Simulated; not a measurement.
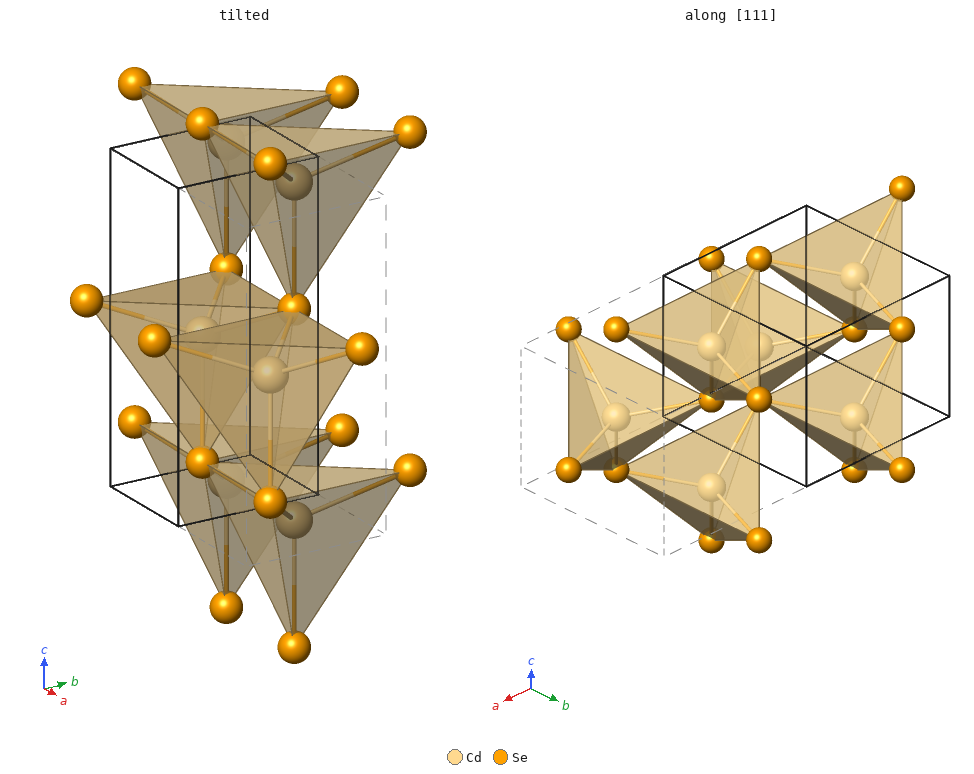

Polyhedral drawing of the structure, looking slightly off an axis and along [111]. The structure is repeated 2×1×1 times; solid lines mark one conventional unit cell. A few atoms beyond the faces are included.

The formula is CdSe. It is primitive hexagonal, space group P6_3mc (No. 186). Prototype: wurtzite. Atoms per cell: 4 (2 Cd, 2 Se). The polyhedra are CdSe4 tetrahedra; they share corners. The coordination shell of Cd holds four Se in a tetrahedral arrangement. Around each Se lie four Cd in a tetrahedral arrangement. The bonds build a three-dimensional framework.

The structure comes from a structure as deposited in the Crystallography Open Database. Earlier steps of the study may have refined or changed the cell and positions. It was set up as input for a calculation with the program.

Cost: the PBEsol dynamics run behind this (16 atoms in its input) was stopped at its time limit after 7.7 min of wall time on 4 threads of Arm Neoverse N1, with a peak memory of 2.4 GiB. The host was shared, so the time is rough. The program was a development build.
